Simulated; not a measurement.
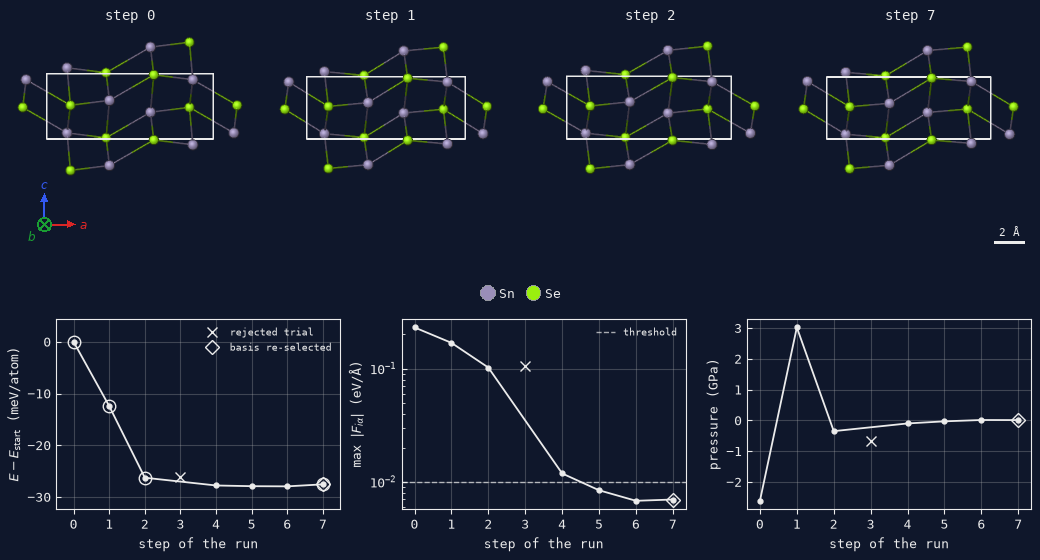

Frames of a relaxation of crystalline SnSe (set up in Pnma), marked on the history of the run. The picture is a ball-and-stick view of the cell of the calculation, seen along the b axis.

The run lets cell and atoms move.

The calculation used an electronic-structure code, Kohn-Sham DFT of a periodic cell, PBEsol with D3(BJ), built-in PAW.

Input file:
```yaml
crystal:
  lattice:
    - [11.42, 0.0, 0.0]
    - [0.0, 4.19, 0.0]
    - [0.0, 0.0, 4.46]
  atoms:
    - { symbol: Sn, position: [0.877, 0.75, 0.909] }
    - { symbol: Sn, position: [0.623, 0.25, 0.409] }
    - { symbol: Sn, position: [0.377, 0.75, 0.591] }
    - { symbol: Sn, position: [0.123, 0.25, 0.091] }
    - { symbol: Se, position: [0.643, 0.75, 0.984] }
    - { symbol: Se, position: [0.857, 0.25, 0.484] }
    - { symbol: Se, position: [0.143, 0.75, 0.516] }
    - { symbol: Se, position: [0.357, 0.25, 0.016] }
hamiltonian:
  xc: pbesol
  pseudopotentials: { kind: paw }
  dispersion: d3bj
kpoints:
  mp_grid: { grid: [3, 6, 6] }
scf:
  occupations: { method: fermi_dirac, width: 0.05 }
output:
  forces: true
  stress: true
relax:
  f_tol: 0.01
  max_steps: 40
  cell: { stress_tol: 0.05 }
```

Launched with:
```bash
dft run input.yaml --threads 2 --pin off --max-ram 5120MiB --backend cpu --events-out ev --progress --plain --runs-dir out
```

### What happens along the run?

The largest moves relative to the cell, 0.10 Å, are those of Sn atoms. By element the largest moves are Sn 0.10 Å, Se 0.03 Å. The drawn cell changes as follows: a 11.420 → 11.230 Å (−1.7 %), b 4.190 → 4.110 Å (−1.9 %), c 4.460 → 4.243 Å (−4.9 %); the volume changes by −8.2 %. Near-neighbour distances that change, for instance: Se–Sn 3.319 → 3.138 Å, Se–Sn 3.507 → 3.370 Å, Se–Sn 2.693 → 2.732 Å, Se–Sn 2.834 → 2.803 Å. Bond angles that change, for instance: Se–Sn–Se 90.2° → 87.8°. The space group stays Pnma (No. 62). After 5 accepted moves (7 points after the start) the energy has fallen by 27.5 meV per atom. The largest force component goes from 0.23 to 0.007 eV/Å. Pressure: −2.61 GPa at the start and 0.01 GPa at the end. The line search rejected the trial step at point 3 of the run, counted from 0. The SCF was repeated once at an unchanged geometry on a basis and grid sized afresh for the cell, which shifted the energy by 0.4 meV per atom at most. Energy changes below include the shifts from bases selected anew. From step 0 to 1: Sn atoms move most (0.12 Å), volume −12.9 %, energy −12.4 meV per atom. From step 1 to 2: Se atoms move most (0.07 Å), volume +7.0 %, energy −13.8 meV per atom. From step 2 to 7: Sn atoms move most (0.07 Å), volume −1.6 %, energy −1.3 meV per atom.

| step | E − E(0), meV/atom | largest force component, eV/Å | pressure, GPa | volume, Å³/atom | note |
| --- | --- | --- | --- | --- | --- |
| 0 | 0.00 | 0.2308 | -2.61 | 26.676 |  |
| 1 | -12.42 | 0.1687 | 3.02 | 23.242 |  |
| 2 | -26.26 | 0.1020 | -0.35 | 24.874 |  |
| 3 | -26.11 | 0.1059 | -0.65 | 24.687 | rejected |
| 4 | -27.76 | 0.0118 | -0.10 | 24.570 |  |
| 5 | -27.90 | 0.0084 | -0.03 | 24.498 |  |
| 6 | -27.93 | 0.0068 | 0.02 | 24.478 |  |
| 7 | -27.54 | 0.0070 | 0.01 | 24.478 | same geometry, new basis |

Run time: the PBEsol+D3(BJ) cell relaxation behind this (8 atoms in its input) took 2.1 min of wall time on 2 threads of Arm Neoverse V1, with a peak memory of 0.73 GiB. The host was shared, and the program was a development build.
